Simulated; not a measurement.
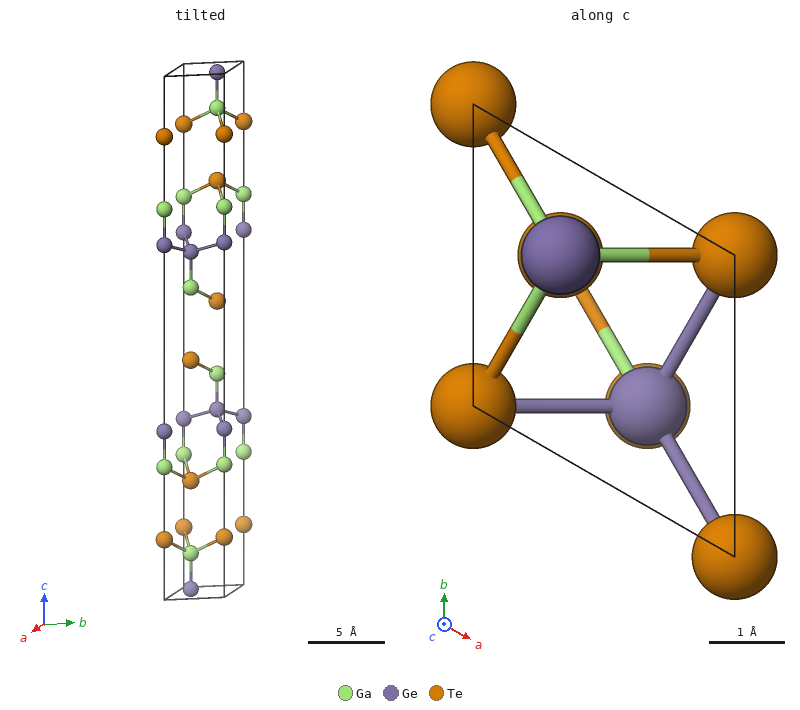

The figure gives a ball-and-stick picture of the atoms, viewed slightly off an axis and along the c axis. Thin lines show the conventional unit cell, with boundary atoms drawn in all their periodic places.

GaGeTe, space group R-3m (No. 166), a = 4.054 Å, b = 4.054 Å, c = 35.571 Å, α = 90.00°, β = 90.00°, γ = 120.00°. The structure comes from a structure listed in the Materials Project. The cell was then strained or its atoms displaced on purpose. A calculation with the program used it as input.

This one geometry was computed with an electronic-structure code (DFT, plane waves, PAW) at three levels of theory: HSE06, r2SCAN and PBE.

Which level gives the highest pressure at this volume, and what does that say about its equilibrium volume?

Answer. Highest: PBE (2.3 GPa), which points to the largest equilibrium volume. Lowest, with the smallest volume: r2SCAN (0.4 GPa). Levels within 0.5 GPa of each other can't be told apart.

How does the band gap change with the level of theory?

Answer. PBE: a gap of 0.29 eV, direct; r2SCAN: a gap of 0.62 eV, direct; HSE06: a gap of 0.99 eV, direct.

Collect the results in a table.

Answer.
| level | cutoff (eV) | k-mesh of the run's cell | gap (eV) | pressure (GPa) |
| --- | --- | --- | --- | --- |
| HSE06 | 420 | 4×4×4 | 0.99 | 1.0 |
| r2SCAN | 500 | 8×8×8 | 0.62 | 0.4 |
| PBE | 420 | 8×8×8 | 0.29 | 2.3 |

Gaps are taken on the k-mesh, the band path or extra points of each run.

Wall times with 6 atoms in the input: PBE single point, 12 s; r2SCAN single point, 26 s; HSE06 single point, 3.4 min. They ran on 4 threads of Arm Neoverse V1. Launch command: `dft run input.yaml --threads 4 --pin off --max-ram 4608MiB --backend cpu --events-out ev --progress --plain --runs-dir out`. Each time covers all that its run computed. The hosts were shared with other jobs. The program was a development build.
